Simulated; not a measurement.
```yaml
crystal:
  lattice:
    - [3.07894, 0.00000, 0.00000]
    - [-1.53947, 2.66644, 0.00000]
    - [0.00000, 0.00000, 18.65883]
  atoms:
    - { symbol: Ti, position: [0.00000, 0.00000, 0.00000] }
    - { symbol: Ti, position: [0.00000, 0.00000, 0.50000] }
    - { symbol: Ti, position: [0.33333, 0.66667, 0.12684] }
    - { symbol: Ti, position: [0.66667, 0.33333, 0.62684] }
    - { symbol: Ti, position: [0.33333, 0.66667, 0.37316] }
    - { symbol: Ti, position: [0.66667, 0.33333, 0.87316] }
    - { symbol: Al, position: [0.00000, 0.00000, 0.25000] }
    - { symbol: Al, position: [0.00000, 0.00000, 0.75000] }
    - { symbol: C, position: [0.33333, 0.66667, 0.56932] }
    - { symbol: C, position: [0.66667, 0.33333, 0.06932] }
    - { symbol: C, position: [0.33333, 0.66667, 0.93068] }
    - { symbol: C, position: [0.66667, 0.33333, 0.43068] }
```

Space group P6₃/mmc; computed without spin polarisation.

The calculation used DFT r2SCAN, scalar-relativistic, plane waves, PAW.

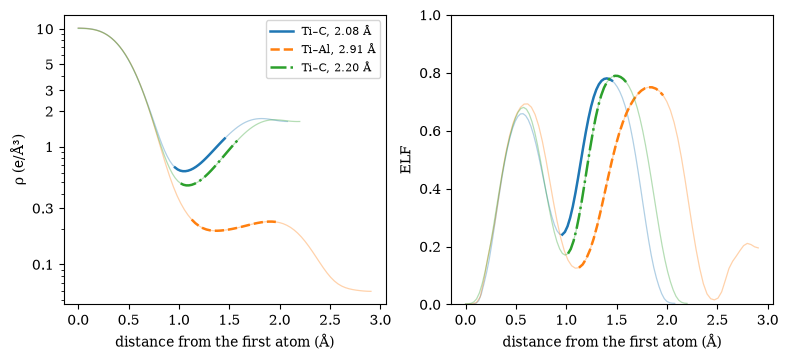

Ti$_{3}$AlC$_{2}$. Valence charge density (pseudo) and ELF along straight lines between neighbouring atoms. Thin, pale parts lie inside the atomic spheres.

The density is the valence pseudo-density of a PAW calculation; it isn't the true density close to the nuclei.

> Compare the contacts.

Ti–C (2.08 Å): the density is about 0.62 e/Å³ at the midpoint; the ELF peaks at about 0.80 in the valence shell of C, 0.7 Å from its nucleus, and is about 0.30 at the midpoint.
Ti–Al (2.91 Å): the density is about 0.2 e/Å³ at the midpoint; the ELF is about 0.50 at the midpoint.
Ti–C (2.20 Å): the density is about 0.47 e/Å³ at the midpoint; the ELF peaks at about 0.80 in the valence shell of C, 0.7 Å from its nucleus, and is about 0.25 at the midpoint.

Time and hardware: the r2SCAN single point behind this (12 atoms in its input) took 46 s on 4 threads of Arm Neoverse V2, with a peak memory of 1.6 GiB. Launch command: `dft run input.yaml --threads 4 --pin off --max-ram 10240MiB --backend cpu --events-out ev --progress --plain --runs-dir out`. The host was shared, and the program was a development build.
